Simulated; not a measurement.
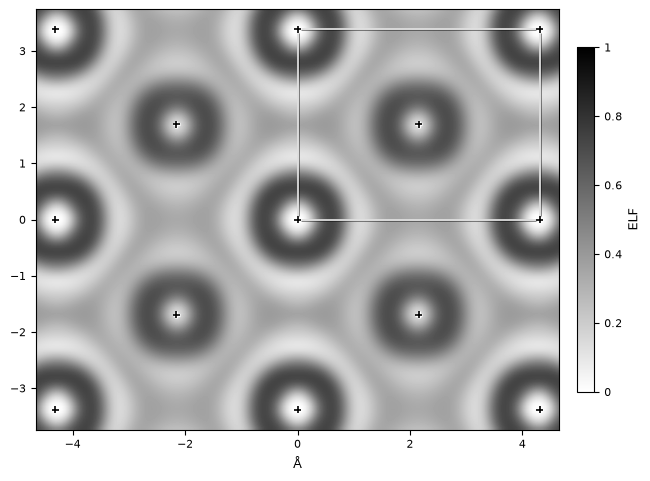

The ELF on a plane through atoms (crosses mark nuclei in the plane).

All numbers below come from DFT PBEsol, scalar-relativistic, plane waves, PAW.

Candidates:
A. TaRu, a = 4.24 Å, b = 4.31 Å, c = 3.39 Å, α = 90.00°, β = 90.00°, γ = 90.00°. Space group Cmmm; changed on purpose from its base cell (strain +0.0150 x Voigt [0, 0, 0, 0, 0, 1], atoms carried along); computed without spin polarisation.
B. AlNi$_{3}$, a = 5.60 Å, b = 5.60 Å, c = 5.60 Å, α = 90.00°, β = 90.00°, γ = 90.00°. Space group Fm-3m; a cell that goes back to a database of computed crystals (as listed there, or changed since), not necessarily the ambient phase; computed without spin polarisation.

Which system is this?

Answer. Candidate A: TaRu on the (100) plane of the conventional cell, which holds Ta and Ru. Ta–Ru (2.74 Å): the ELF is about 0.30 at the midpoint.

Of two timed runs behind this (PBEsol single point; inputs of 2 to 4 atoms), the shorter took 53 s of wall time and the longer 82 s, on one thread of Intel Xeon at 2.5 GHz (Skylake/Cascade Lake). The hosts were shared, and the program was a development build.
